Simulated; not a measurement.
**What a change does: single-point calculation on ZrO2**

System: ZrO2 (C2, 6 atoms in the cell).
Method of run A: DFT PBE, scalar-relativistic, plane waves, PAW, no spin polarisation.

The structure derives from an entry of the Crystallography Open Database. Text and figures count atoms from 1; the logs count them from 0 in places.

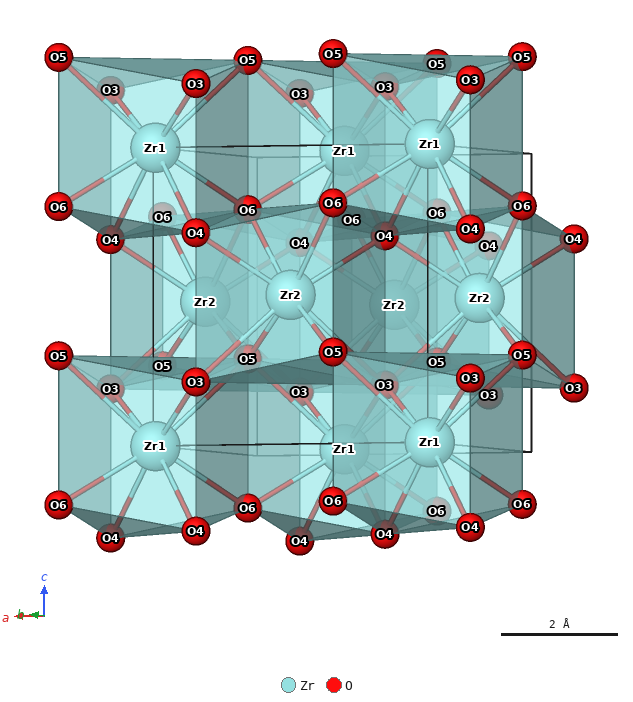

Fig. 1: The input geometry (polyhedral view of the cell 2 times as large as that of the calculation, set on its symmetry axes, seen at an oblique angle; polyhedra are completed across the faces of the cell; atoms are numbered from 1 in the order of the input).

## The input, run A
```yaml
crystal:
  lattice:
    - [3.5961, 0.0, 0.0]
    - [0.0, 3.5961, 0.0]
    - [0.0, 0.0, 5.177]
  atoms:
    - { symbol: Zr, position: [-0.0196631568, -0.0196631568, 0.0] }
    - { symbol: Zr, position: [0.5, 0.5, 0.5] }
    - { symbol: O, position: [0.0, 0.5, 0.203] }
    - { symbol: O, position: [0.0, 0.5, 0.703] }
    - { symbol: O, position: [0.5, 0.0, 0.297] }
    - { symbol: O, position: [0.5, 0.0, 0.797] }
basis:
  ecutwfc: 420
kpoints:
  mp_grid: { grid: [6, 6, 6] }
hamiltonian:
  xc: pbe
scf:
  occupations: { method: gaussian, width: 0.05 }
output:
  forces: true
  stress: true
  eigenvalues: true
```

Launched with:
```bash
dft run input.yaml --threads 2 --pin off --max-ram 5120MiB --backend cpu --events-out ev --progress --plain --runs-dir out
```

Hardware: 2 threads of AMD EPYC (Zen 5), 32 GiB of memory available, shared host.

## Output, shortened to warnings, some set-up lines, iterations and results (run A)
```
Basis set: ecut = 420 eV, 1297 PW (Γ), exchange–correlation on 50×50×72 points (8 copies of the dense FFT grid, shifted against one another)
Symmetry: 2 space group operations
k-points: 68 of 216 (time reversal used)
Initial density: superposition of atomic densities (neutral atoms: chi_scale 0, normalization atom), corrected by the library's trained network
[...]
SCF iter   1: F=—  HF=-10647.762151 eV  |F-HF|=—  |Δ(HF+E_count)|=         —  Δρ=3.26e-3  dr2=1.61e-3  ethr=1.77e-3  ⟨swp⟩=5.0  Hψ=8423  notcnv=0
SCF iter   2: F=—  HF=-10647.762026 eV  |F-HF|=—  |Δ(HF+E_count)|=   1.25e-4  Δρ=1.67e-3  dr2=4.33e-4  ethr=3.35e-6  ⟨swp⟩=2.5  Hψ=3787  notcnv=0
SCF iter   3: F=—  HF=-10647.762282 eV  |F-HF|=—  |Δ(HF+E_count)|=   2.56e-4  Δρ=2.59e-4  dr2=2.68e-5  ethr=9.03e-7  ⟨swp⟩=2.1  Hψ=2991  notcnv=0
SCF iter   4: F=—  HF=-10647.762303 eV  |F-HF|=—  |Δ(HF+E_count)|=   2.13e-5  Δρ=8.20e-5  dr2=2.51e-6  ethr=5.59e-8  ⟨swp⟩=2.0  Hψ=2992  notcnv=0
SCF iter   5: F=—  HF=-10647.762305 eV  |F-HF|=—  |Δ(HF+E_count)|=   1.53e-6  Δρ=2.07e-5  dr2=1.83e-7  ethr=5.23e-9  ⟨swp⟩=2.0  Hψ=2726  notcnv=0
SCF iter   6: F=-10647.762305 eV  HF=-10647.762305 eV  |F-HF|=4.94e-8  |Δ(HF+E_count)|=   1.04e-7  Δρ=1.23e-5  dr2=7.22e-8  ethr=2.08e-10  ⟨swp⟩=4.2  Hψ=7156  notcnv=0
SCF 1 converged in 6 iterations: F = -10647.762305 eV  dr2 = 7.22e-8
SCF converged after 6 iterations
Free energy (F): -10647.762305 eV
Harris-Foulkes:  -10647.762305 eV  (|F-HF|=4.94e-8)
Internal energy: -10647.762305 eV  (E = F + TS)
E sigma→0 (E₀):  -10647.762305 eV
Fermi energy:    13.336247 eV
--- Per-component energies (eV) ---
  E_band       = -136.225013
  E_kinetic    = 1377.058409
  E_local      = -2330.800104  (includes V_loc(G=0)·N_el)
  E_nonlocal   = 343.027844
  E_hartree    = 770.453876
  E_xc         = -624.247225
  E_vxc        = -766.091680  (∫ρ·V_xc dr)
  E_paw        = -6538.054842  (= ΣΔE_a)
  E_vpaw       = -300.334491  (= ΣTr[D̂ρ^β])
  E_aug_tail   = 0.010057  (compensation charges beyond the density's cutoff)
  E_ewald      = -3645.210319
  E_smearing   = -0.000000  (= −TS)
  E_closure    = 0.000000  (closes the sum)
  Σ components = -10647.762305   (vs F -10647.762305, Δ=0.00e0)
--- Forces (eV/Å), atoms counted from 1 ---
  atom   1  Zr     0.60476821     0.60476821     0.00000000
  atom   2  Zr    -0.02757942    -0.02757942     0.00000000
  atom   3  O     -0.08436217    -0.53367541     0.04354950
  atom   4  O     -0.05749771     0.09834538    -0.05406541
  atom   5  O      0.09834538    -0.05749771     0.05406541
  atom   6  O     -0.53367541    -0.08436217    -0.04354950
  max |Σ_I F_I| component: 1.11e-6 eV/Å
--- Stress (GPa, compression-positive) ---
        5.592206      -0.012823       1.692157
       -0.012823       5.592206      -1.692157
        1.692157      -1.692157       6.486572
  P = ⅓ Tr σ = 5.8903 GPa (58.903 kbar)
```

Run B used a changed input.

## The two runs side by side

```tsv
quantity	run A	run B
outcome	converged	converged
free energy per atom (eV)	−1774.6271	−1774.6292
gap on the mesh (eV)	4.08	4.07
pressure (GPa)	5.89	5.70
largest force (eV/Å)	0.855	0.702
SCF iterations	6	6
irreducible k-points	68	68
plane waves at Γ	1297	1297
wall time (shared host)	1.4 s	1.4 s
```

Which change of the input explains these differences?

The change (lines with − go, lines with + come):
```diff
-    - { symbol: Zr, position: [-0.0196631568, -0.0196631568, 0.0] }
+    - { symbol: Zr, position: [0.0163794096, 0.0163794096, 0.0] }
```

With the same functional and potentials, run B lies 2.2 meV per atom lower. The pressure goes from 5.89 to 5.70 GPa. The largest force goes from 0.855 to 0.702 eV/Å. The number of SCF iterations is the same.

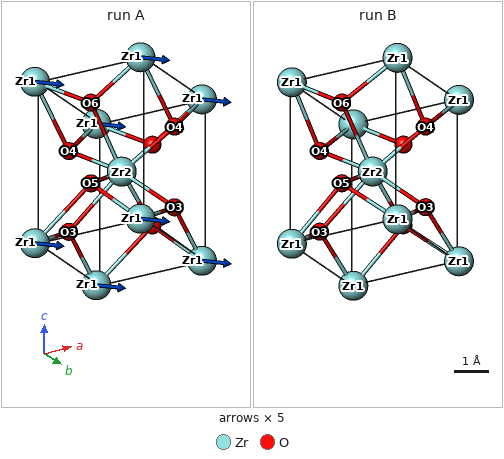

Fig. 2: The two input geometries at one scale (ball-and-stick view of the cell of the calculation, seen at an oblique angle). The blue arrows on the first give the shifts of the atoms relative to the cell, magnified 5 times. The largest move is that of Zr1, 0.18 Å. O stays in place. The lattice vectors keep their values. Among the contacts that change: Zr1–O3 2.145 → 2.033 Å, Zr1–O4 2.421 → 2.322 Å.

## Output, shortened to warnings, some set-up lines, iterations and results (run B)
```
Basis set: ecut = 420 eV, 1297 PW (Γ), exchange–correlation on 50×50×72 points (8 copies of the dense FFT grid, shifted against one another)
Symmetry: 2 space group operations
k-points: 68 of 216 (time reversal used)
Initial density: superposition of atomic densities (neutral atoms: chi_scale 0, normalization atom), corrected by the library's trained network
[...]
SCF iter   1: F=—  HF=-10647.775142 eV  |F-HF|=—  |Δ(HF+E_count)|=         —  Δρ=3.25e-3  dr2=1.58e-3  ethr=1.77e-3  ⟨swp⟩=5.0  Hψ=8409  notcnv=0
SCF iter   2: F=—  HF=-10647.775025 eV  |F-HF|=—  |Δ(HF+E_count)|=   1.17e-4  Δρ=1.66e-3  dr2=4.27e-4  ethr=3.29e-6  ⟨swp⟩=2.4  Hψ=3815  notcnv=0
SCF iter   3: F=—  HF=-10647.775275 eV  |F-HF|=—  |Δ(HF+E_count)|=   2.51e-4  Δρ=2.72e-4  dr2=2.99e-5  ethr=8.90e-7  ⟨swp⟩=2.0  Hψ=2998  notcnv=0
SCF iter   4: F=—  HF=-10647.775296 eV  |F-HF|=—  |Δ(HF+E_count)|=   2.07e-5  Δρ=8.05e-5  dr2=2.33e-6  ethr=6.23e-8  ⟨swp⟩=2.0  Hψ=2992  notcnv=0
SCF iter   5: F=—  HF=-10647.775298 eV  |F-HF|=—  |Δ(HF+E_count)|=   1.67e-6  Δρ=1.91e-5  dr2=1.40e-7  ethr=4.86e-9  ⟨swp⟩=2.2  Hψ=2894  notcnv=0
SCF iter   6: F=-10647.775298 eV  HF=-10647.775298 eV  |F-HF|=3.71e-8  |Δ(HF+E_count)|=   8.58e-8  Δρ=1.12e-5  dr2=5.85e-8  ethr=2.08e-10  ⟨swp⟩=4.0  Hψ=6941  notcnv=0
SCF 1 converged in 6 iterations: F = -10647.775298 eV  dr2 = 5.85e-8
SCF converged after 6 iterations
Free energy (F): -10647.775298 eV
Harris-Foulkes:  -10647.775298 eV  (|F-HF|=3.71e-8)
Internal energy: -10647.775298 eV  (E = F + TS)
E sigma→0 (E₀):  -10647.775298 eV
Fermi energy:    13.331702 eV
--- Per-component energies (eV) ---
  E_band       = -136.197040
  E_kinetic    = 1376.934485
  E_local      = -2329.720142  (includes V_loc(G=0)·N_el)
  E_nonlocal   = 343.002475
  E_hartree    = 769.976264
  E_xc         = -624.224035
  E_vxc        = -766.060860  (∫ρ·V_xc dr)
  E_paw        = -6538.037232  (= ΣΔE_a)
  E_vpaw       = -300.314543  (= ΣTr[D̂ρ^β])
  E_aug_tail   = 0.010058  (compensation charges beyond the density's cutoff)
  E_ewald      = -3645.717169
  E_smearing   = -0.000000  (= −TS)
  E_closure    = 0.000000  (closes the sum)
  Σ components = -10647.775298   (vs F -10647.775298, Δ=0.00e0)
--- Forces (eV/Å), atoms counted from 1 ---
  atom   1  Zr    -0.49626381    -0.49626381     0.00000000
  atom   2  Zr     0.02268993     0.02268993     0.00000000
  atom   3  O      0.07049301     0.43989005     0.01767749
  atom   4  O      0.04713903    -0.08394475    -0.04988062
  atom   5  O     -0.08394475     0.04713903     0.04988062
  atom   6  O      0.43989005     0.07049301    -0.01767749
  max |Σ_I F_I| component: 3.45e-6 eV/Å
--- Stress (GPa, compression-positive) ---
        5.400224      -0.007501      -1.402463
       -0.007501       5.400224       1.402463
       -1.402463       1.402463       6.306113
  P = ⅓ Tr σ = 5.7022 GPa (57.022 kbar)
```

For run A: The cell is under a pressure of 5.9 GPa at this level, so it is not at its volume of zero pressure. For run B: The cell is under a pressure of 5.7 GPa at this level, so it is not at its volume of zero pressure.
